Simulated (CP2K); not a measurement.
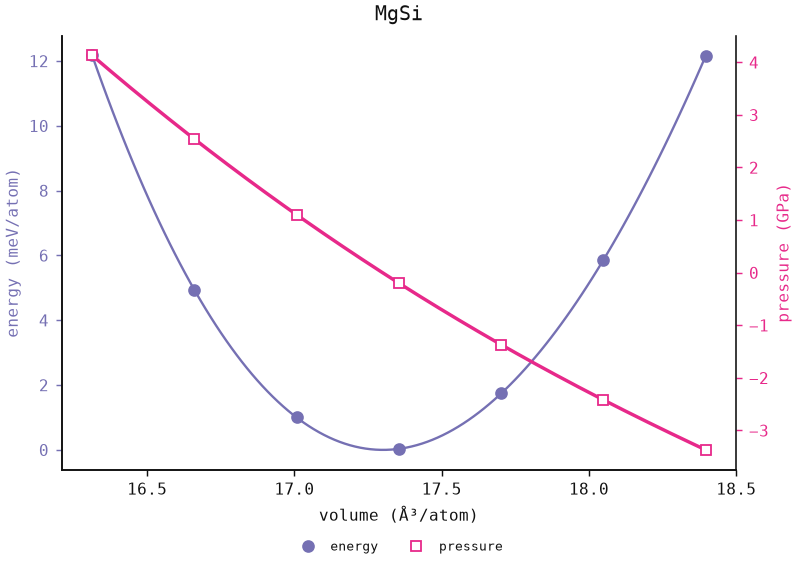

Energy and pressure against volume for MgSi, space group P4/mmm (No. 123).

A third-order Birch–Murnaghan fit gives V0 = 17.30 Å³/atom, B0 = 62.5 GPa and B′ = 4.2. The energy is 12.17 meV/atom at volume 16.31 Å³/atom and 12.14 meV/atom at 18.40 Å³/atom; the lowest computed point is at volume 17.35 Å³/atom (0.03 meV/atom), in a single well. The pressure falls from 4.13 GPa at volume 16.31 Å³/atom to −3.37 GPa at 18.40 Å³/atom, and changes sign near 17.30 Å³/atom.

How it was computed, with CP2K 2026.2: DFT in Gaussian orbitals with a plane-wave density, no spin polarisation; energies at scaled volumes of the given cell, shape and fractions fixed, counted from the fit's minimum, third-order Birch-Murnaghan fit. Level: PBEsol.

k mesh 9×9×7; occupations Fermi–Dirac; smearing width 0.05 eV; potentials GTH PBE with UZH TZVP basis; density cutoff 19050 eV; program settings ngrids 4, basis sets Si TZVP-MOLOPT-PBE-GTH-q4, basis sets Mg TZVP-MOLOPT-PBE-GTH-q10, cutoff ry 1400 Ry, rel cutoff ry 60 Ry.

Cell as given: a = 2.908 Å, b = 2.908 Å, c = 4.103 Å, α = 90.00°, β = 90.00°, γ = 90.00°; 2 atoms.

Limits of the calculation: the atomic fractions, and in a volume scan the shape, are frozen while scaling, which makes layered, chain and framework solids too stiff.

Timing: the PBEsol equation of state behind this (2 atoms in its input) took 5 min of wall time on one thread of Arm Neoverse V2. The host was shared with other jobs.
